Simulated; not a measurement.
Run report: AlN, geometry relaxation (part 1 of 3)

AlN (slab, 48 atoms in the cell), computed with DFT PBE+D3(BJ), scalar-relativistic, plane waves, PAW, no spin polarisation.

The structure derives from an entry of the Crystallography Open Database. The input holds or restrains some coordinates. It belongs to a series of runs on one base structure; here: clean slab, lower planes held.

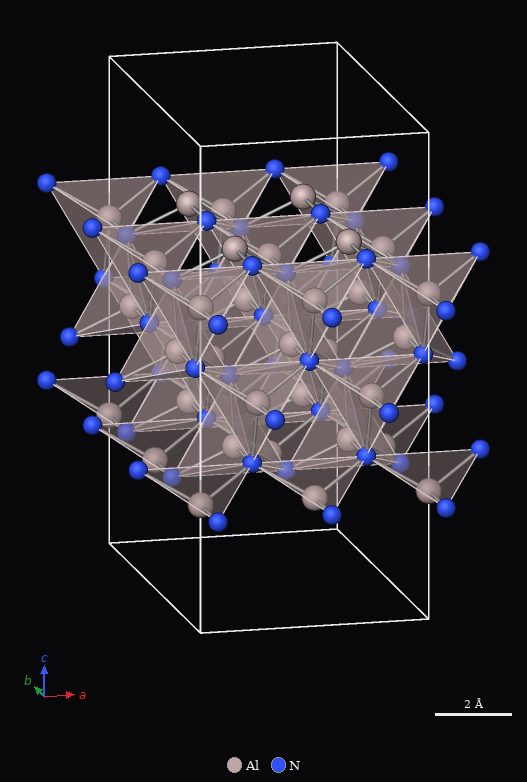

The structure as given in the input (polyhedral view of the cell of the calculation, with the vacuum cut short, seen slightly off an axis; polyhedra are completed across the faces of the cell). An atom can appear more than once, as a periodic image.

Results in brief

```csv
quantity,value
outcome,converged under the restraints of the input
electrons treated,192
free energy,−22173.0168 eV
"vacuum level above the Fermi level, top face",4.58 eV
"vacuum level above the Fermi level, bottom face",4.20 eV
Fermi energy,0.284 eV
gap on the k-point mesh,1.49 eV
final volume,1379.88 Å³
vacuum level above the Fermi level (upper face),4.58 eV
"largest force (length of the vector) at the end, held atoms and coordinates included",2.609 eV/Å
hardware,"4 threads of Arm Neoverse V2, 24 GiB of memory available, shared host"
wall time,3.2 min (CPU time 10 min)
peak memory,3 GiB
```

Warnings of the run: the exchange-correlation potential is rough where the density is thin.

Input
```yaml
crystal:
  lattice:
    - [6.2188310357, 0.0, 0.0]
    - [0.0, 9.957569126, 0.0]
    - [0.0, 0.0, 22.2832766019]
  atoms:
    - { symbol: Al, position: [0.5, 0.9992212451, 0.3590136291] }
    - { symbol: Al, position: [0.5, 0.4992212451, 0.3590136291] }
    - { symbol: Al, position: [0.0, 0.9992212451, 0.3590136291] }
    - { symbol: Al, position: [0.0, 0.4992212451, 0.3590136291] }
    - { symbol: "N", position: [0.5, 0.3082787549, 0.3590136291] }
    - { symbol: "N", position: [0.5, 0.8082787549, 0.3590136291] }
    - { symbol: "N", position: [0.0, 0.3082787549, 0.3590136291] }
    - { symbol: "N", position: [0.0, 0.8082787549, 0.3590136291] }
    - { symbol: Al, position: [0.75, 0.2492212451, 0.3992954493] }
    - { symbol: Al, position: [0.75, 0.7492212451, 0.3992954493] }
    - { symbol: Al, position: [0.25, 0.2492212451, 0.3992954493] }
    - { symbol: Al, position: [0.25, 0.7492212451, 0.3992954493] }
    - { symbol: "N", position: [0.75, 0.0582787549, 0.3992954493] }
    - { symbol: "N", position: [0.75, 0.5582787549, 0.3992954493] }
    - { symbol: "N", position: [0.25, 0.0582787549, 0.3992954493] }
    - { symbol: "N", position: [0.25, 0.5582787549, 0.3992954493] }
    - { symbol: Al, position: [0.75, 0.9992212451, 0.4798590899] }
    - { symbol: Al, position: [0.75, 0.4992212451, 0.4798590899] }
    - { symbol: Al, position: [0.25, 0.9992212451, 0.4798590899] }
    - { symbol: Al, position: [0.25, 0.4992212451, 0.4798590899] }
    - { symbol: "N", position: [0.75, 0.3082787549, 0.4798590899] }
    - { symbol: "N", position: [0.75, 0.8082787549, 0.4798590899] }
    - { symbol: "N", position: [0.25, 0.3082787549, 0.4798590899] }
    - { symbol: "N", position: [0.25, 0.8082787549, 0.4798590899] }
    - { symbol: Al, position: [0.0, 0.2492212451, 0.5201409101] }
    - { symbol: Al, position: [0.0, 0.7492212451, 0.5201409101] }
    - { symbol: Al, position: [0.5, 0.2492212451, 0.5201409101] }
    - { symbol: Al, position: [0.5, 0.7492212451, 0.5201409101] }
    - { symbol: "N", position: [0.0, 0.0582787549, 0.5201409101] }
    - { symbol: "N", position: [0.0, 0.5582787549, 0.5201409101] }
    - { symbol: "N", position: [0.5, 0.0582787549, 0.5201409101] }
    - { symbol: "N", position: [0.5, 0.5582787549, 0.5201409101] }
    - { symbol: Al, position: [0.0, 0.9992212451, 0.6007045507] }
    - { symbol: Al, position: [0.0, 0.4992212451, 0.6007045507] }
    - { symbol: Al, position: [0.5, 0.9992212451, 0.6007045507] }
    - { symbol: Al, position: [0.5, 0.4992212451, 0.6007045507] }
    - { symbol: "N", position: [0.0, 0.3082787549, 0.6007045507] }
    - { symbol: "N", position: [0.0, 0.8082787549, 0.6007045507] }
    - { symbol: "N", position: [0.5, 0.3082787549, 0.6007045507] }
    - { symbol: "N", position: [0.5, 0.8082787549, 0.6007045507] }
    - { symbol: Al, position: [0.25, 0.2492212451, 0.6409863709] }
    - { symbol: Al, position: [0.25, 0.7492212451, 0.6409863709] }
    - { symbol: Al, position: [0.75, 0.2492212451, 0.6409863709] }
    - { symbol: Al, position: [0.75, 0.7492212451, 0.6409863709] }
    - { symbol: "N", position: [0.25, 0.0582787549, 0.6409863709] }
    - { symbol: "N", position: [0.25, 0.5582787549, 0.6409863709] }
    - { symbol: "N", position: [0.75, 0.0582787549, 0.6409863709] }
    - { symbol: "N", position: [0.75, 0.5582787549, 0.6409863709] }
basis:
  ecutwfc: 420
kpoints:
  mp_grid: { grid: [3, 2, 1] }
hamiltonian:
  xc: pbe
  dispersion: d3bj
scf:
  occupations: { method: gaussian, width: 0.05 }
output:
  forces: true
  eigenvalues: true
  write_density: true
  write_potential: true
  elf: true
  volumetric_format: npy
relax:
  adjacent_minimum: "off"
  f_tol: 0.03
  max_steps: 70
  constraints:
    - { sites: [0, 1, 2, 3, 4, 5, 6, 7, 8, 9, 10, 11, 12, 13, 14, 15, 16, 17, 18, 19, 20, 21, 22, 23] }
efield:
  axis: 3
  dipole_correction: true
  ramp_width: 0.04
```

Command:
```bash
dft run input.yaml --threads 4 --pin off --max-ram 10240MiB --backend cpu --events-out ev --progress --plain --runs-dir out
```

The program's output
```
Engine: dft, aarch64-unknown-linux-gnu
Pseudopotentials: kind: paw
Pseudopotential: Al, paw, valence charge 3, recommended cutoff 420 eV (normal), Al.paw
Pseudopotential: N, paw, valence charge 5, recommended cutoff 420 eV (normal), N.paw
Functional definition: PBE
  parameter kappa = 0.804
  parameter beta = 0.06672455060314922
  exchange = pbe_x(kappa = kappa, mu = beta*pi^2/3)
  correlation = pbe_c(beta = beta)
Crystal: 48 atoms, lattice volume = 1379.879 Å³
Basis set: ecut = 420 eV, 27043 PW (Γ), exchange–correlation on 90×144×300 points (8 copies of the dense FFT grid, shifted against one another)
Bands: 144, of which v1, the nominal top of the filled ones, is band 96 counted from 1 (95 counted from 0)
Symmetry: 8 space group operations
k-points: 4 of 6
Non-local potential: Al, projectors of the file, l = 0: 2, l = 1: 2, l = 2: 1
Non-local potential: N, projectors of the file, l = 0: 2, l = 1: 2, l = 2: 1
PAW form: soft (Blöchl's): semilocal exchange-correlation on the pseudo side does not see the compensation charge
PAW one-centre angular grid: Al, 110 points (default); XC on 64 Gauss nodes
PAW one-centre angular grid: N, 110 points (default); XC on 64 Gauss nodes
Initial density: superposition of atomic densities (neutral atoms: chi_scale 0, normalization atom), corrected by the library's trained network
Initial wavefunctions: pseudopotential atomic-orbital guess
Functional: x = pbe(κ = 0.804, μ = 0.2195149727645171), c = pbe(β = 0.06672455060314922)
SCF iter   1: F=—  HF=-22171.072376 eV  |F-HF|=—  |Δ(HF+E_count)|=         —  Δρ=1.67e-3  dr2=3.30e-2  ethr=1.77e-3  p=0.000 e·Å  D=7.45e-14 V/Å  ΔV_dip=-0.00 eV  dr2_dipole=2.59e-8  V_vac-E_F(+/−)=4.26/4.26 eV  ⟨swp⟩=11.5  Hψ=3910  notcnv=0  defer=80
efield: sawtooth ramp at fractional position 0.9800 (placed from the atoms, in the widest stretch of the axis that holds none; the zero of the levels goes with the place), width 0.0400; the density the first Hamiltonian is built on has a dipole p = 0.000 e·Å; the dipole correction subtracts the counter field D = 7.45e-14 V/Å, which shifts the + side's vacuum level by -0.00 eV against the − side's; the planar-averaged density in the ramp window peaks in size at 5.3e-6 e/Å³
preconditioner: auto → Resta (q_TF=auto, 1.964 Å⁻¹)  ε∞=2.5  [insulator: Δε(μ)=1.224 eV  Ē_g=11.204 eV  σ=0.050 eV  W_gap=1.00  n_scr=160 (ndim 8)  ℏωp=13.9 eV  f_vac=0.550  D(μ)=0.00/eV (n_scr^D=0)  ε∞_Penn≈2.5  vacuum switching on, ρ_ref=9.1e-3 e/Å³]
SCF iter   2: F=—  HF=-22171.076363 eV  |F-HF|=—  |Δ(HF+E_count)|=   3.99e-3  Δρ=9.36e-4  dr2=1.18e-2  ethr=1.72e-5  p=0.000 e·Å  D=1.59e-5 V/Å  ΔV_dip=-0.00 eV  dr2_dipole=4.61e-8  V_vac-E_F(+/−)=4.31/4.31 eV  ⟨swp⟩=2.0  Hψ=1048  notcnv=0  defer=140
SCF iter   3: F=—  HF=-22171.075775 eV  |F-HF|=—  |Δ(HF+E_count)|=   5.88e-4  Δρ=4.70e-4  dr2=2.40e-3  ethr=6.14e-6  p=-0.000 e·Å  D=-1.89e-6 V/Å  ΔV_dip=0.00 eV  dr2_dipole=7.03e-12  V_vac-E_F(+/−)=4.30/4.30 eV  ⟨swp⟩=2.0  Hψ=736  notcnv=0  defer=140
SCF iter   4: F=—  HF=-22171.077582 eV  |F-HF|=—  |Δ(HF+E_count)|=   1.81e-3  Δρ=2.12e-4  dr2=5.39e-4  ethr=1.25e-6  p=-0.000 e·Å  D=-7.29e-6 V/Å  ΔV_dip=0.00 eV  dr2_dipole=5.87e-9  V_vac-E_F(+/−)=4.31/4.31 eV  ⟨swp⟩=2.0  Hψ=678  notcnv=0  defer=140
SCF iter   5: F=—  HF=-22171.078013 eV  |F-HF|=—  |Δ(HF+E_count)|=   4.31e-4  Δρ=5.50e-5  dr2=4.13e-5  ethr=2.81e-7  p=-0.000 e·Å  D=-3.25e-7 V/Å  ΔV_dip=0.00 eV  dr2_dipole=8.42e-11  V_vac-E_F(+/−)=4.31/4.31 eV  ⟨swp⟩=2.0  Hψ=734  notcnv=0  defer=140
SCF iter   6: F=-22171.078058 eV  HF=-22171.078057 eV  |F-HF|=1.53e-6  |Δ(HF+E_count)|=   4.36e-5  Δρ=1.42e-5  dr2=2.52e-6  ethr=1.17e-8  p=0.000 e·Å  D=1.23e-6 V/Å  ΔV_dip=-0.00 eV  dr2_dipole=1.01e-10  V_vac-E_F(+/−)=4.31/4.31 eV  ⟨swp⟩=33.5  Hψ=7972  notcnv=0
SCF 1 converged in 6 iterations: F = -22171.078058 eV  dr2 = 2.52e-6
  greatest PAW one-centre occupation: 0.792 electrons in one spin orbital (limit 2), on the N atom at site 15 (counted from 0), in its partial waves of l = 0
relax step   1: F+E_penalty+E_count = -22171.07805844 eV  Δ(F+E_penalty+E_count) = +0.000e0 eV  max|allowed force component| = 1.864e0 eV/Å  Δτ_max = 0.0000 Å  (6 SCF iters, dr2 threshold 2.25e-5 eV, accepted)
Initial density: handed on by an earlier stage of this run
Initial wavefunctions: those handed on with the density
iter 1 solved again at ethr=1.72e-4 eV; its pass at ethr=3.10e-3 eV (dr2=3.31e-1 eV) is discarded
SCF iter   1: F=—  HF=-22172.469427 eV  |F-HF|=—  |Δ(HF+E_count)|=         —  Δρ=4.54e-3  dr2=3.36e-1  ethr=1.72e-4  p=0.000 e·Å  D=1.23e-6 V/Å  ΔV_dip=-0.00 eV  dr2_dipole=2.26e-3  V_vac-E_F(+/−)=4.23/4.23 eV  ⟨swp⟩=2.0  Hψ=2128  notcnv=0  defer=160
efield: sawtooth ramp at fractional position 0.9800 (handed on by an earlier solve), width 0.0400; the density the first Hamiltonian is built on has a dipole p = 0.000 e·Å; the dipole correction subtracts the counter field D = 1.23e-6 V/Å, which shifts the + side's vacuum level by -0.00 eV against the − side's; the planar-averaged density in the ramp window peaks in size at 1.1e-7 e/Å³
preconditioner: auto → Resta (q_TF=auto, 1.964 Å⁻¹)  ε∞=2.5  [insulator: Δε(μ)=1.441 eV  Ē_g=11.326 eV  σ=0.050 eV  W_gap=1.00  n_scr=160 (ndim 8)  ℏωp=13.9 eV  f_vac=0.559  D(μ)=0.00/eV (n_scr^D=0)  ε∞_Penn≈2.5  vacuum switching on, ρ_ref=9.3e-3 e/Å³]
SCF iter   2: F=—  HF=-22172.413488 eV  |F-HF|=—  |Δ(HF+E_count)|=   5.59e-2  Δρ=2.31e-3  dr2=7.94e-2  ethr=1.72e-4  p=-0.048 e·Å  D=-6.23e-3 V/Å  ΔV_dip=0.14 eV  dr2_dipole=7.50e-5  V_vac-E_F(+/−)=4.36/4.22 eV  ⟨swp⟩=2.8  Hψ=773  notcnv=0  defer=160
SCF iter   3: F=—  HF=-22172.406083 eV  |F-HF|=—  |Δ(HF+E_count)|=   7.41e-3  Δρ=1.13e-3  dr2=2.01e-2  ethr=4.14e-5  p=-0.061 e·Å  D=-7.94e-3 V/Å  ΔV_dip=0.18 eV  dr2_dipole=8.26e-4  V_vac-E_F(+/−)=4.40/4.23 eV  ⟨swp⟩=2.0  Hψ=1016  notcnv=0  defer=160
SCF iter   4: F=—  HF=-22172.407708 eV  |F-HF|=—  |Δ(HF+E_count)|=   1.63e-3  Δρ=5.71e-4  dr2=5.20e-3  ethr=1.04e-5  p=-0.098 e·Å  D=-1.29e-2 V/Å  ΔV_dip=0.29 eV  dr2_dipole=7.68e-8  V_vac-E_F(+/−)=4.51/4.23 eV  ⟨swp⟩=2.2  Hψ=856  notcnv=0  defer=160
SCF iter   5: F=—  HF=-22172.408004 eV  |F-HF|=—  |Δ(HF+E_count)|=   2.96e-4  Δρ=1.35e-4  dr2=3.79e-4  ethr=2.71e-6  p=-0.109 e·Å  D=-1.43e-2 V/Å  ΔV_dip=0.32 eV  dr2_dipole=4.56e-6  V_vac-E_F(+/−)=4.55/4.23 eV  ⟨swp⟩=2.0  Hψ=752  notcnv=0  defer=160
SCF iter   6: F=—  HF=-22172.408201 eV  |F-HF|=—  |Δ(HF+E_count)|=   1.97e-4  Δρ=4.22e-5  dr2=3.46e-5  ethr=1.97e-7  p=-0.114 e·Å  D=-1.50e-2 V/Å  ΔV_dip=0.33 eV  dr2_dipole=2.17e-6  V_vac-E_F(+/−)=4.56/4.23 eV  ⟨swp⟩=2.0  Hψ=759  notcnv=0  defer=160
SCF iter   7: F=-22172.408221 eV  HF=-22172.408220 eV  |F-HF|=6.75e-7  |Δ(HF+E_count)|=   1.87e-5  Δρ=1.61e-5  dr2=3.32e-6  ethr=1.80e-8  p=-0.117 e·Å  D=-1.53e-2 V/Å  ΔV_dip=0.34 eV  dr2_dipole=1.39e-15  V_vac-E_F(+/−)=4.57/4.23 eV  ⟨swp⟩=30.0  Hψ=7446  notcnv=0
SCF 2 converged in 7 iterations: F = -22172.408221 eV  dr2 = 3.32e-6
[... from here on the iterations of each SCF are left out, up to the last one ...]
relax step   2: F+E_penalty+E_count = -22172.40822051 eV  Δ(F+E_penalty+E_count) = -1.330e0 eV  max|allowed force component| = 1.109e0 eV/Å  Δτ_max = 0.1703 Å  (7 SCF iters, dr2 threshold 1.00e-4 eV, accepted)
efield: sawtooth ramp at fractional position 0.9800 (handed on by an earlier solve), width 0.0400; the density the first Hamiltonian is built on has a dipole p = -0.117 e·Å; the dipole correction subtracts the counter field D = -1.53e-2 V/Å, which shifts the + side's vacuum level by +0.34 eV against the − side's; the planar-averaged density in the ramp window peaks in size at 1.5e-7 e/Å³
preconditioner: auto → Resta (q_TF=auto, 1.964 Å⁻¹)  ε∞=2.5  [insulator: Δε(μ)=1.479 eV  Ē_g=11.457 eV  σ=0.050 eV  W_gap=1.00  n_scr=160 (ndim 8)  ℏωp=13.9 eV  f_vac=0.562  D(μ)=0.00/eV (n_scr^D=0)  ε∞_Penn≈2.5  vacuum switching on, ρ_ref=9.5e-3 e/Å³]
SCF 3 converged in 6 iterations: F = -22172.907180 eV  dr2 = 3.04e-5
relax step   3: F+E_penalty+E_count = -22172.90718039 eV  Δ(F+E_penalty+E_count) = -4.990e-1 eV  max|allowed force component| = 1.016e0 eV/Å  Δτ_max = 0.1154 Å  (6 SCF iters, dr2 threshold 7.68e-5 eV, accepted)
efield: sawtooth ramp at fractional position 0.9800 (handed on by an earlier solve), width 0.0400; the density the first Hamiltonian is built on has a dipole p = -0.147 e·Å; the dipole correction subtracts the counter field D = -1.93e-2 V/Å, which shifts the + side's vacuum level by +0.43 eV against the − side's; the planar-averaged density in the ramp window peaks in size at 1.1e-7 e/Å³
preconditioner: auto → Resta (q_TF=auto, 1.964 Å⁻¹)  ε∞=2.5  [insulator: Δε(μ)=1.498 eV  Ē_g=11.438 eV  σ=0.050 eV  W_gap=1.00  n_scr=160 (ndim 8)  ℏωp=13.9 eV  f_vac=0.562  D(μ)=0.00/eV (n_scr^D=0)  ε∞_Penn≈2.5  vacuum switching on, ρ_ref=9.5e-3 e/Å³]
SCF 4 converged in 5 iterations: F = -22173.012748 eV  dr2 = 5.35e-5
relax step   4: F+E_penalty+E_count = -22173.01274789 eV  Δ(F+E_penalty+E_count) = -1.056e-1 eV  max|allowed force component| = 7.815e-2 eV/Å  Δτ_max = 0.0390 Å  (5 SCF iters, dr2 threshold 1.00e-4 eV, accepted)
efield: sawtooth ramp at fractional position 0.9800 (handed on by an earlier solve), width 0.0400; the density the first Hamiltonian is built on has a dipole p = -0.143 e·Å; the dipole correction subtracts the counter field D = -1.87e-2 V/Å, which shifts the + side's vacuum level by +0.42 eV against the − side's; the planar-averaged density in the ramp window peaks in size at 1.4e-7 e/Å³
preconditioner: auto → Resta (q_TF=auto, 1.964 Å⁻¹)  ε∞=2.5  [insulator: Δε(μ)=1.495 eV  Ē_g=11.429 eV  σ=0.050 eV  W_gap=1.00  n_scr=160 (ndim 8)  ℏωp=13.9 eV  f_vac=0.561  D(μ)=0.00/eV (n_scr^D=0)  ε∞_Penn≈2.5  vacuum switching on, ρ_ref=9.5e-3 e/Å³]
SCF 5 converged in 7 iterations: F = -22173.015579 eV  dr2 = 2.27e-8
relax step   5: F+E_penalty+E_count = -22173.01557938 eV  Δ(F+E_penalty+E_count) = -2.831e-3 eV  max|allowed force component| = 7.831e-2 eV/Å  Δτ_max = 0.0098 Å  (7 SCF iters, accepted)
SCF iter   1: F=—  HF=-22173.018957 eV  |F-HF|=—  |Δ(HF+E_count)|=         —  Δρ=1.78e-4  dr2=6.27e-4  ethr=4.52e-6  p=-0.123 e·Å  D=-1.62e-2 V/Å  ΔV_dip=0.36 eV  dr2_dipole=4.96e-5  V_vac-E_F(+/−)=4.56/4.20 eV  ⟨swp⟩=2.0  Hψ=1106  notcnv=0  defer=124
efield: sawtooth ramp at fractional position 0.9800 (handed on by an earlier solve), width 0.0400; the density the first Hamiltonian is built on has a dipole p = -0.123 e·Å; the dipole correction subtracts the counter field D = -1.62e-2 V/Å, which shifts the + side's vacuum level by +0.36 eV against the − side's; the planar-averaged density in the ramp window peaks in size at 1.4e-7 e/Å³
preconditioner: auto → Resta (q_TF=auto, 1.964 Å⁻¹)  ε∞=2.5  [insulator: Δε(μ)=1.494 eV  Ē_g=11.423 eV  σ=0.050 eV  W_gap=1.00  n_scr=160 (ndim 8)  ℏωp=13.9 eV  f_vac=0.562  D(μ)=0.00/eV (n_scr^D=0)  ε∞_Penn≈2.5  vacuum switching on, ρ_ref=9.5e-3 e/Å³]
SCF iter   2: F=—  HF=-22173.018778 eV  |F-HF|=—  |Δ(HF+E_count)|=   1.79e-4  Δρ=7.87e-5  dr2=8.52e-5  ethr=3.27e-7  p=-0.129 e·Å  D=-1.70e-2 V/Å  ΔV_dip=0.38 eV  dr2_dipole=2.92e-7  V_vac-E_F(+/−)=4.58/4.20 eV  ⟨swp⟩=2.5  Hψ=1019  notcnv=0  defer=124
SCF iter   3: F=—  HF=-22173.016763 eV  |F-HF|=—  |Δ(HF+E_count)|=   2.01e-3  Δρ=3.67e-5  dr2=1.72e-5  ethr=4.44e-8  p=-0.130 e·Å  D=-1.70e-2 V/Å  ΔV_dip=0.38 eV  dr2_dipole=7.79e-7  V_vac-E_F(+/−)=4.58/4.20 eV  ⟨swp⟩=2.0  Hψ=782  notcnv=0  defer=124
SCF iter   4: F=—  HF=-22173.016762 eV  |F-HF|=—  |Δ(HF+E_count)|=   1.33e-6  Δρ=1.55e-5  dr2=3.57e-6  ethr=8.94e-9  p=-0.131 e·Å  D=-1.71e-2 V/Å  ΔV_dip=0.38 eV  dr2_dipole=7.63e-8  V_vac-E_F(+/−)=4.58/4.20 eV  ⟨swp⟩=2.0  Hψ=783  notcnv=0  defer=124
SCF iter   5: F=—  HF=-22173.016762 eV  |F-HF|=—  |Δ(HF+E_count)|=   1.62e-7  Δρ=4.92e-6  dr2=4.01e-7  ethr=1.86e-9  p=-0.131 e·Å  D=-1.72e-2 V/Å  ΔV_dip=0.38 eV  dr2_dipole=1.92e-8  V_vac-E_F(+/−)=4.58/4.20 eV  ⟨swp⟩=2.0  Hψ=770  notcnv=0  defer=124
SCF iter   6: F=-22173.016762 eV  HF=-22173.016762 eV  |F-HF|=1.14e-8  |Δ(HF+E_count)|=   4.20e-8  Δρ=1.49e-6  dr2=2.79e-8  ethr=5.21e-11  p=-0.131 e·Å  D=-1.72e-2 V/Å  ΔV_dip=0.38 eV  dr2_dipole=9.12e-10  V_vac-E_F(+/−)=4.58/4.20 eV  ⟨swp⟩=20.0  Hψ=4978  notcnv=0
SCF 6 converged in 6 iterations: F = -22173.016762 eV  dr2 = 2.79e-8
relax step   6: F+E_penalty+E_count = -22173.01676198 eV  Δ(F+E_penalty+E_count) = -1.183e-3 eV  max|allowed force component| = 3.342e-3 eV/Å  Δτ_max = 0.0051 Å  (6 SCF iters, accepted)
```
